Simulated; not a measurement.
System: BaSbPt, space group P-6m2, 3 atoms in the cell.

```yaml
crystal:
  lattice:
    - [4.56800, 0.00000, 0.00000]
    - [-2.28400, 3.95600, 0.00000]
    - [0.00000, 0.00000, 4.98641]
  atoms:
    - { symbol: Ba, position: [0.00000, 0.00000, 0.00000] }
    - { symbol: Sb, position: [0.66667, 0.33333, 0.50000] }
    - { symbol: Pt, position: [0.33333, 0.66667, 0.50000] }
```

Computed with an electronic-structure code: DFT, LDA, all-electron LAPW, scalar-relativistic, no spin polarisation, 8×8×7 k mesh, Fermi-Dirac smearing of 0.05 eV.

Predict the main features of the band structure and density of states. The path is Γ–M–K–Γ–A–L–H–A–L.

A metal: 2 bands cross the Fermi level along this path. At Γ the nearest levels lie 0.84 eV below and 0.91 eV above the Fermi level. The density of states at the Fermi level isn't well fixed here: it changes fast, and within 0.3 eV it runs from 0.91 to 3.3 per eV and cell. Over the range shown, the centre of the Pt 5d weight lies 2.3 eV below the Fermi level, and about 95 % of the shell is filled.

Spin-orbit coupling is left out, which matters for Pt.

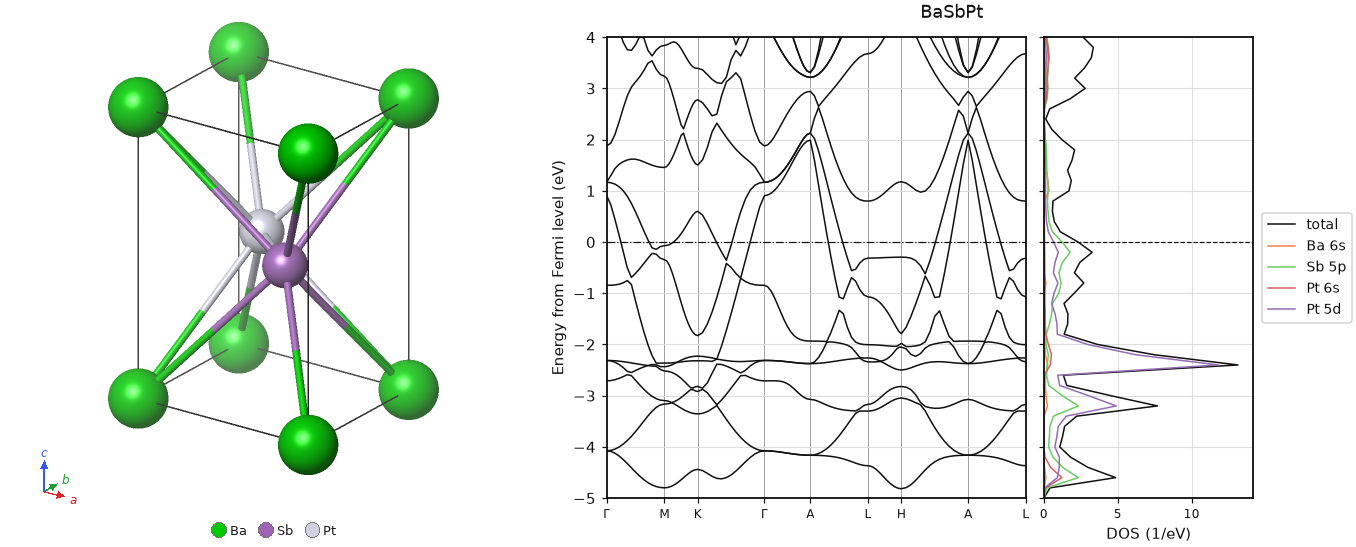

Band structure and density of states, beside the structure. Energies are counted from the Fermi level. The path runs straight from each named point to the next. The partial curves are projected on atomic shells; they sum to less than the total at higher energies, where shells without a projector contribute.

The run behind this (3 atoms in its input) took 2.6 min of wall time on one thread (processor not recorded). The command was `dft run input.yaml --threads 1 --pin off --max-ram 4096MiB --backend cpu --events-out ev --progress --plain --runs-dir out`. The program was a development build.
